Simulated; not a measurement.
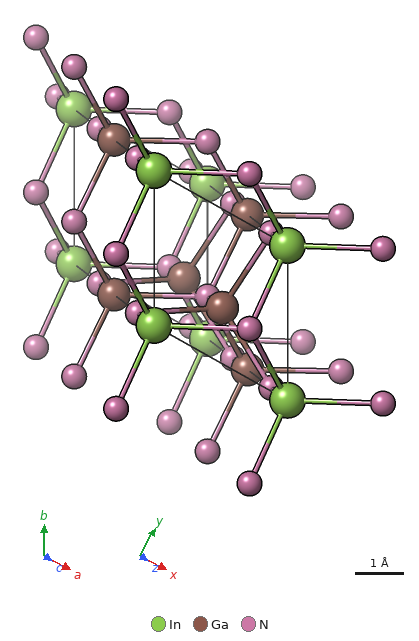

Energy scan for a crystal of InGa₃N₄ (P3m1), in which the cell is strained in shear in the xy plane, with the atoms kept at their fractional coordinates. x, y and z are the Cartesian axes of the input. The picture shows the reference cell. The picture is a ball-and-stick view of the cell of the calculation, repeated 1 × 1 × 1 with one cell outlined, seen along the c axis, with a slight tilt.

The calculation used DFT PBEsol, scalar-relativistic, plane waves, PAW. (plane-wave cutoff 420 eV; k-point mesh 12 × 12 × 4; occupations gaussian; smearing width 0.05 eV; no spin polarisation). Energies (free energies at the smearing named) are counted from the relaxed crystal.

The input:
```yaml
crystal:
  lattice:
    - [3.2639862969, 0.0, 0.0]
    - [-1.6319931485, 2.8266950507, 0.0]
    - [0.0, 0.0, 10.713444289]
  atoms:
    - { symbol: In, position: [0.0, 0.0, 0.9978595316] }
    - { symbol: Ga, position: [0.6666666667, 0.3333333333, 0.2593647528] }
    - { symbol: Ga, position: [0.6666666667, 0.3333333333, 0.7380161631] }
    - { symbol: Ga, position: [0.0, 0.0, 0.4985515031] }
    - { symbol: "N", position: [0.6666666667, 0.3333333333, 0.0798371278] }
    - { symbol: "N", position: [0.6666666667, 0.3333333333, 0.5561001561] }
    - { symbol: "N", position: [0.0, 0.0, 0.3167078635] }
    - { symbol: "N", position: [0.0, 0.0, 0.795363902] }
basis:
  ecutwfc: 420
kpoints:
  mp_grid: { grid: [12, 12, 4] }
hamiltonian:
  xc: pbesol
scf:
  occupations: { method: gaussian, width: 0.05 }
output:
  forces: true
  stress: true
  eigenvalues: true
  write_density: true
  write_potential: true
  elf: true
  volumetric_format: npy
```

Run as
```bash
dft run input.yaml --threads 2 --pin off --max-ram 5120MiB --backend cpu --events-out ev --progress --plain --runs-dir out
```

Q: What energies does the calculation give (the strain: −0.1000, −0.0750, −0.0500, −0.0250, 0.0000, 0.0125, 0.0250, 0.0375, 0.0500, 0.0625, 0.0750, 0.0875, 0.1000)?

A:
```tsv
engineering shear strain	E − E(ref) (meV/atom)
−0.1000	50.7
−0.0750	28.5
−0.0500	12.6
−0.0250	3.2
0.0000	0.0
0.0125	0.8
0.0250	3.2
0.0375	7.1
0.0500	12.6
0.0625	19.7
0.0750	28.5
0.0875	38.8
0.1000	50.7
```

Points that are alike by symmetry were computed once.

The lowest computed point lies at the strain 0.00 (0.0 meV/atom). The end points stand at 50.7 meV/atom (−0.10) and 50.7 meV/atom (0.10). The curvature at zero strain, (1/V) d²E/dε², is about 130 GPa; it is C₆₆ with clamped ions. The distortion takes the space group from P3m1 to P1. At the strain −0.10 the cell of the drawing goes a 3.264 → 3.268 Å, b 3.264 → 3.406 Å, γ 120.0° → 124.2°.

As a plot (hollow markers are points alike by symmetry):

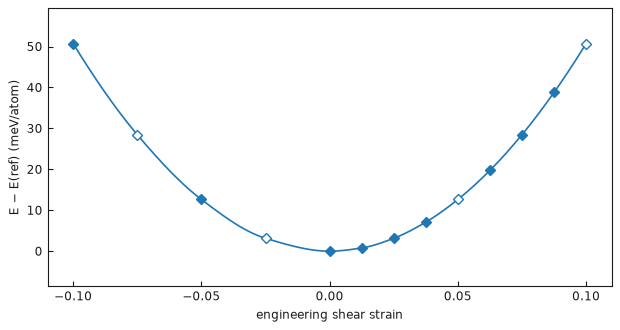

Timing: 9 of the runs behind this (PBEsol single point; inputs of 8 atoms) needed 19 to 22 s of wall time each (median 20 s), on 2 threads of AMD EPYC 9R45 (Zen 5) or Arm Neoverse V1. The hosts were shared, so the times are rough. The program was a development build.
